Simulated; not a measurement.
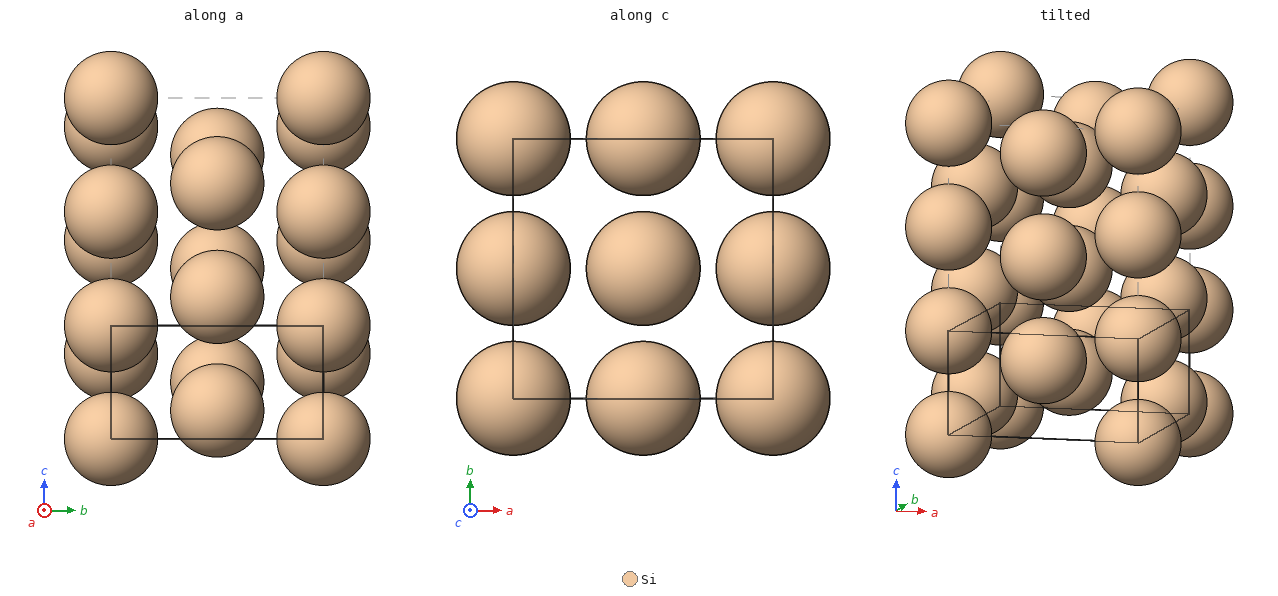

The image is a space-filling drawing of a crystal, viewed along the a axis, along the c axis and slightly off an axis. A 1×1×3 array of cells is drawn; the conventional unit cell has the solid edges. Cell: a = 5.003 Å, b = 5.003 Å, c = 2.676 Å, α = 90.00°, β = 90.00°, γ = 90.00°.

What is this?

The element is silicon. The atoms follow space group I4_1/amd (No. 141); the Bravais lattice is body-centred tetragonal. It belongs to the family called β-tin type. The cell holds four atoms. Si bonds to six Si at about 2.6 to 2.7 Å.

Starting structure: a structure listed in the Materials Project. The cell was then strained or its atoms displaced on purpose. It went into a calculation with the program.

At this level of theory the run's own cell isn't at rest (stretched, at -11 GPa), so its distances can differ from those at equilibrium, the more so the softer the solid.

The LDA single point behind this (2 atoms in its input) needed 10 s of wall time on 2 threads of virtual AMD Turin (Zen 5), with a peak memory of 0.7 GiB. The host was shared with other jobs. The program was a development build.
